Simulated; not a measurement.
**Band-structure calculation of CdHgTe2 (part 1 of 2)**

- system: CdHgTe2 (slab, 8 atoms in the cell)
- method: DFT PBEsol, scalar-relativistic, plane waves, PAW, no spin polarisation

The structure derives from a Materials Project entry. It belongs to a series of runs on one base structure; here: bands of the relaxed slab. Figures and captions count atoms from 1; the log counts them from 0 in places.

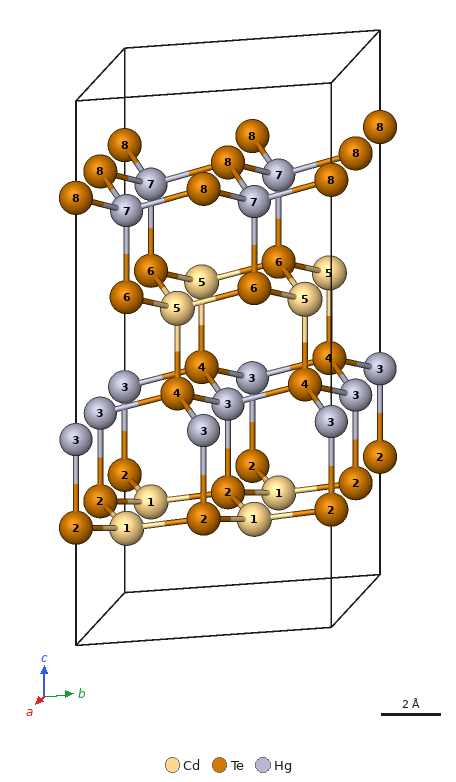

The structure (ball-and-stick view of the 2 × 2 repeat of the cell, with the vacuum cut short, seen slightly off an axis; atoms are numbered from 1 in the order of the input). An atom can appear more than once, as a periodic image.

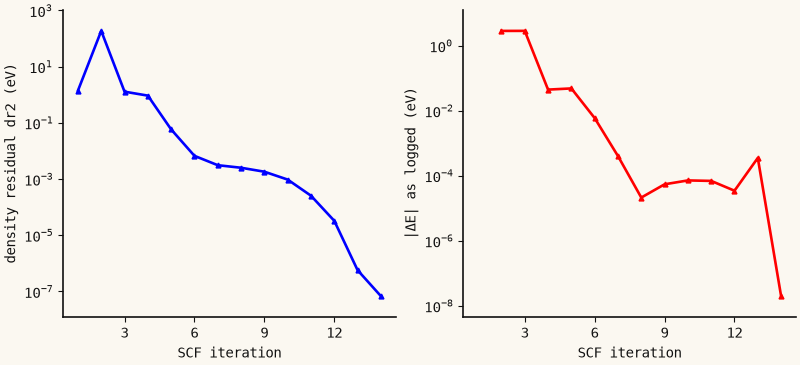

Convergence of the self-consistent field: density residual dr2 and size of the energy change against the SCF iteration. The residual comes down, with one marked jump up, by a factor of about 150, at step 2.

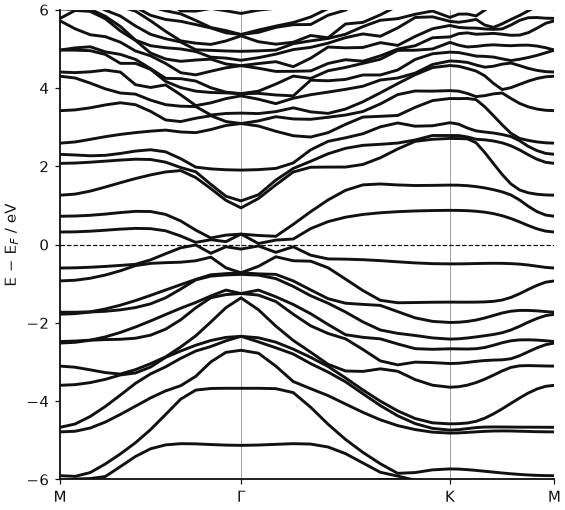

Band structure along M–Γ–K–M, with energies from the Fermi level.

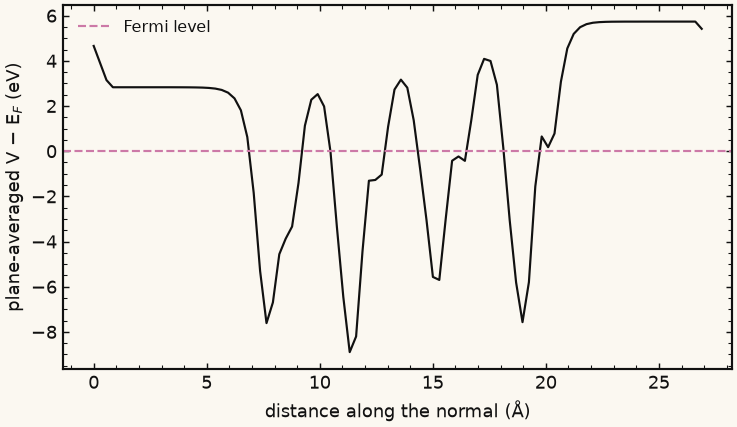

Plane average of the electrostatic potential energy of an electron across the cell, from the Fermi level. The vacuum level lies 5.74 eV above the Fermi level on the upper side and 2.83 eV on the lower.

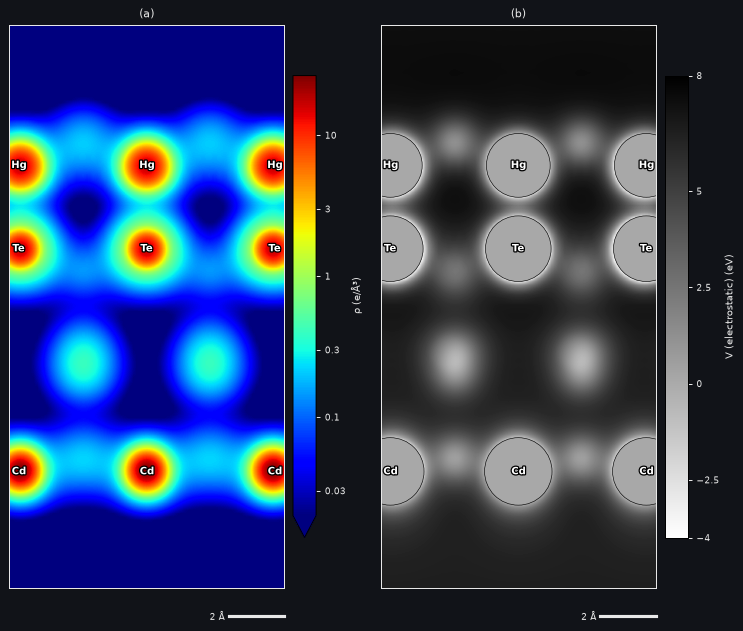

(a) valence pseudo-density; (b) electrostatic potential (local pseudopotential plus Hartree) felt by an electron on the (100) plane of the calculation cell, a cut from vacuum to vacuum. Grey discs, where drawn, cover atomic cores. Hg–Te (2.99 Å): the density is about 0.27 e/Å³ at the midpoint. The density dies away to nearly zero in the vacuum. In a PAW calculation such maps are meaningful between the atoms, not at the nuclei.

The input and output of the run follow.

### The input
```yaml
crystal:
  lattice:
    - [4.5990166904, 0.0, 0.0]
    - [-2.2995083452, 3.9828652863, 0.0]
    - [0.0, 0.0, 27.1761475052]
  atoms:
    - { symbol: Cd, position: [0.6666666667, 0.3333333333, 0.2872392015] }
    - { symbol: Te, position: [0.0, 0.0, 0.3031241199] }
    - { symbol: Hg, position: [0.0, 0.0, 0.4152605692] }
    - { symbol: Te, position: [0.3333333333, 0.6666666667, 0.4439888118] }
    - { symbol: Cd, position: [0.3333333333, 0.6666666667, 0.5524248766] }
    - { symbol: Te, position: [0.6666666667, 0.3333333333, 0.5817156146] }
    - { symbol: Hg, position: [0.6666666667, 0.3333333333, 0.6918870429] }
    - { symbol: Te, position: [0.0, 0.0, 0.7231219159] }
basis:
  ecutwfc: 420
kpoints:
  mp_grid: { grid: [9, 9, 1] }
  band_path:
    path:
      - [0.5, 0, 0]
      - [0, 0, 0]
      - [0.3333333333333, 0.3333333333333, 0]
      - [0.5, 0, 0]
    npoints: 12
hamiltonian:
  xc: pbesol
scf:
  occupations: { method: gaussian, width: 0.1 }
  n_extra_bands: 22
output:
  forces: true
  eigenvalues: true
  populations: true
  fatbands: true
  write_density: true
  write_potential: true
  elf: true
  volumetric_format: npy
efield:
  axis: 3
  dipole_correction: true
  ramp_width: 0.04
```

Command:
```bash
dft run input.yaml --threads 4 --pin off --max-ram 9216MiB --backend cpu --events-out ev --progress --plain --runs-dir out
```

### What the program printed
```
scf.n_extra_bands = 22 over 72 filled bands (N_el = 144.0): the run solves 94 bands
Engine: dft, aarch64-unknown-linux-gnu
Pseudopotentials: kind: paw
Pseudopotential: Cd, paw, valence charge 20, recommended cutoff 420 eV (normal), Cd.paw
Pseudopotential: Te, paw, valence charge 16, recommended cutoff 420 eV (normal), Te.paw
Pseudopotential: Hg, paw, valence charge 20, recommended cutoff 420 eV (normal), Hg.paw
Functional definition: PBEsol
  exchange = pbesol_x
  correlation = pbesol_c
Crystal: 8 atoms, lattice volume = 497.793 Å³
Basis set: ecut = 420 eV, 9757 PW (Γ), exchange–correlation on 64×64×384 points (8 copies of the dense FFT grid, shifted against one another)
Bands: 94, of which v1, the nominal top of the filled ones, is band 72 counted from 1 (71 counted from 0)
Symmetry: 6 space group operations
Space group: P3m1 (ITA 156), of the structure as read, at distance tolerance 7.9e-5 Å
k-points: 12 of 81 (time reversal used)
Non-local potential: Cd, projectors of the file, l = 0: 3, l = 1: 2, l = 2: 2, l = 3: 1
Non-local potential: Te, projectors of the file, l = 0: 2, l = 1: 2, l = 2: 2, l = 3: 2
Non-local potential: Hg, projectors of the file, l = 0: 3, l = 1: 2, l = 2: 2, l = 3: 1
PAW form: soft (Blöchl's): semilocal exchange-correlation on the pseudo side does not see the compensation charge
PAW frozen core: Cd, regenerated for the run's functional, and the local potential with it (the file was generated under x = pbe(κ = 0.804, μ = 0.2195149727645171), c = pbe(β = 0.06672455060314922))
PAW frozen core: Te, regenerated for the run's functional, and the local potential with it (the file was generated under x = pbe(κ = 0.804, μ = 0.2195149727645171), c = pbe(β = 0.06672455060314922))
PAW frozen core: Hg, regenerated for the run's functional, and the local potential with it (the file was generated under x = pbe(κ = 0.804, μ = 0.2195149727645171), c = pbe(β = 0.06672455060314922))
PAW one-centre angular grid: Cd, 590 points (default); XC on 64 Gauss nodes
PAW one-centre angular grid: Te, 590 points (default); XC on 64 Gauss nodes
PAW one-centre angular grid: Hg, 590 points (default); XC on 64 Gauss nodes
Initial density: superposition of atomic densities (neutral atoms: chi_scale 0, normalization atom), corrected by the library's trained network
Initial wavefunctions: pseudopotential atomic-orbital guess
Functional: x = pbesol(κ = 0.804, μ = 0.12345679012345678), c = pbesol(β = 0.046)
```

Time and hardware: a run of the PBEsol single point behind this (8 atoms in its input) needed 70 s of wall time on 4 threads of Arm Neoverse V2, with a peak memory of 1.9 GiB. The host was shared, and the program was a development build.
